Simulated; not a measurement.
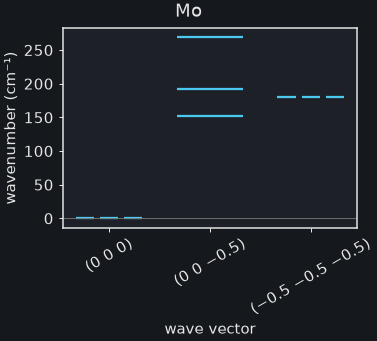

**Figure.** Phonon frequencies at several wave vectors (in fractions of the reciprocal vectors of the given cell) for Mo, space group Im-3m (No. 229). Imaginary frequencies are drawn as negative.

No frequency is imaginary, so the structure is stable to these displacements at the wave vectors computed. The highest mode among the wave vectors computed lies at 268.8 cm⁻¹, at (0 0 −0.5).

Calculation: harmonic phonon frequencies at the irreducible points of a q mesh with atoms at rest in the given cell, q in fractions of the reciprocal cell vectors, no long-range term at q = 0, imaginary frequencies are negative, the first points where there are many; plane waves with PAW datasets. Level: PBE, no spin polarisation.

wave cutoff 420 eV; k mesh 20×20×20; occupations Fermi–Dirac; smearing width 0.15 eV; volume relative to the relaxed cell 0.98; phonon method linear response; q mesh 2×2×2.

Structure:
```xyz
1
Lattice="-1.5701 1.5701 1.5701 1.5701 -1.5701 1.5701 1.5701 1.5701 -1.5701" Properties=species:S:1:pos:R:3 pbc="T T T"
Mo    0.0000    0.0000    0.0000
```

Caveats: metal sensitive to the k mesh.

Cost: the PBE phonon run behind this took 54 s of wall time on one thread of Intel Xeon Platinum 8488C (Sapphire Rapids), with a peak memory of 1.2 GiB. The command was `dft run input.yaml --threads 1 --pin off --max-ram 3072MiB --backend cpu --events-out ev --progress --plain --runs-dir out`. The host was shared, and the program was a development build.
